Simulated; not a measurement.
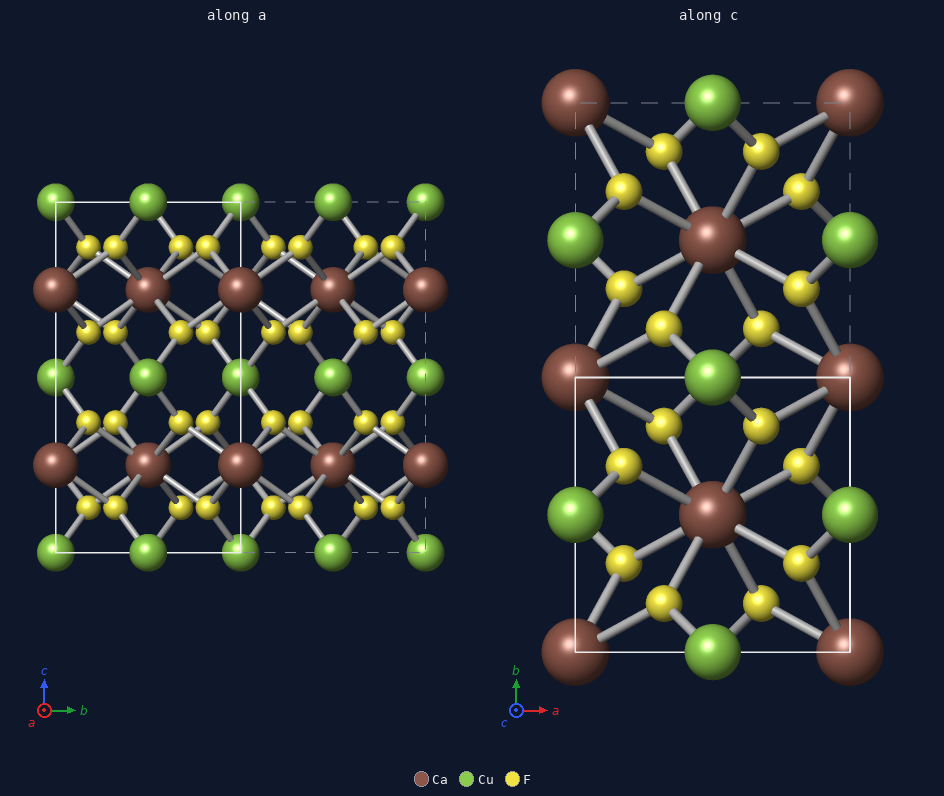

This ball-and-stick model is shown along the a axis and along the c axis. The drawing covers 1×2×1 cells, and the solid lines enclose one conventional unit cell.

CaCuF4, space group I4/mcm (No. 140), a = 5.49 Å, b = 5.49 Å, c = 10.42 Å, α = 90.00°, β = 90.00°, γ = 90.00°.

Calculation details: DFT PBE, scalar-relativistic, plane waves, PAW; 420 eV cutoff, k-points about 0.20 Å⁻¹ apart, Gaussian smearing of 0.02 eV, collinear spins. The state is ferromagnetic, in a cell of 12 atoms.

Question: Is it conducting or gapped at this level?

Answer: A semiconductor at this level, with a gap of 1.17 eV on the k-mesh (the true edges may lie between mesh points, so the gap can be somewhat smaller).

The structure comes from a structure as deposited in the Crystallography Open Database. The picture shows the end point of a geometry optimisation with DFT PBE, scalar-relativistic, plane waves, PAW.

Run time: the PBE cell relaxation behind this (12 atoms in its input) took 5.8 min of wall time on one thread of Arm Neoverse V1, with a peak memory of 1.1 GiB. The host was shared, so the time is rough. The program was a development build.
